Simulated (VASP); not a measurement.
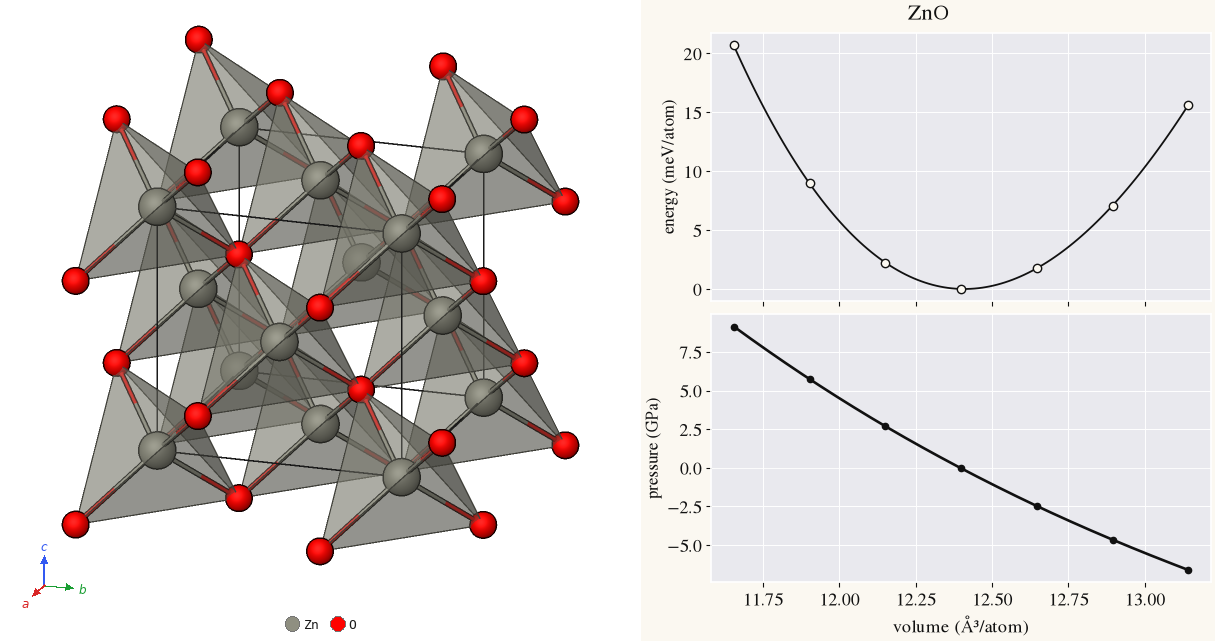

The picture above shows the energy and pressure against volume for ZnO, space group F-43m (No. 216). The conventional cell is drawn beside the plot.

Starting cell:
```xyz
2
Lattice="0.0000 2.3145 2.3145 2.3145 0.0000 2.3145 2.3145 2.3145 0.0000" Properties=species:S:1:pos:R:3 pbc="T T T"
Zn    0.0000    0.0000    0.0000
O     3.4717    3.4717    3.4717
```

Computed with VASP 6.6.1: plane-wave DFT, no spin polarisation; energies at scaled volumes of the given cell, shape and fractions fixed, counted from the fit's minimum, third-order Birch-Murnaghan fit. Level: PBE.

```
       setting                                 value
        k mesh                              10×10×10
   occupations                           Fermi–Dirac
smearing width                               0.05 eV
    potentials  VASP PAW PBE potentials, recommended
   wave cutoff                                520 eV
```

How stiff is the solid, and where is its volume at rest?

Answer. A third-order Birch–Murnaghan fit gives V0 = 12.41 Å³/atom, B0 = 128 GPa and B′ = 4.6.

How does the pressure vary with volume?

Answer. It falls from 9.14 GPa at volume 11.65 Å³/atom to −6.61 GPa at 13.14 Å³/atom, and changes sign near 12.40 Å³/atom.

Wall times with 2 atoms in the input: PBE single point, 7.5 s; PBE equation of state (7 runs), 8.7 to 81 s each. They ran on one MPI rank of Intel Xeon Platinum 8559C (Emerald Rapids). Launch command: `mpirun -np 1 vasp_std > vasp.out`. This isn't a like-for-like benchmark. The hosts were shared, so the times are rough.
